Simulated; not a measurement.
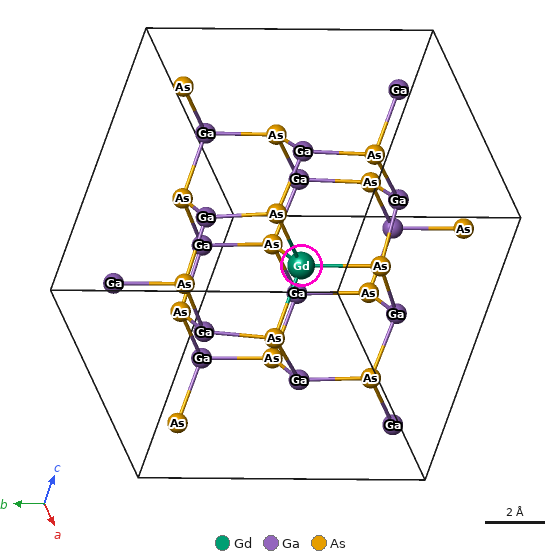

View from a general direction, drawn as a ball-and-stick model. Atoms at the boundary of the supercell (the box) are drawn once for each face, edge or corner they touch. The host is GaAs, in a cell of 32 sites, and the cell is neutral. A ring marks the defect's site.

Question: Describe the defect.

Answer: Gadolinium on a gallium site (a substitutional impurity). It is bonded to four As in a tetrahedral arrangement at about 2.7 Å.

The atoms were relaxed in the host's cell with DFT PBEsol, scalar-relativistic, plane waves, PAW.

Run time: the PBEsol relaxation behind this (32 atoms in its input) took 2.6 min on 8 threads of Arm Neoverse V1, with a peak memory of 4.1 GiB. The machine was shared, and the program was a development build.
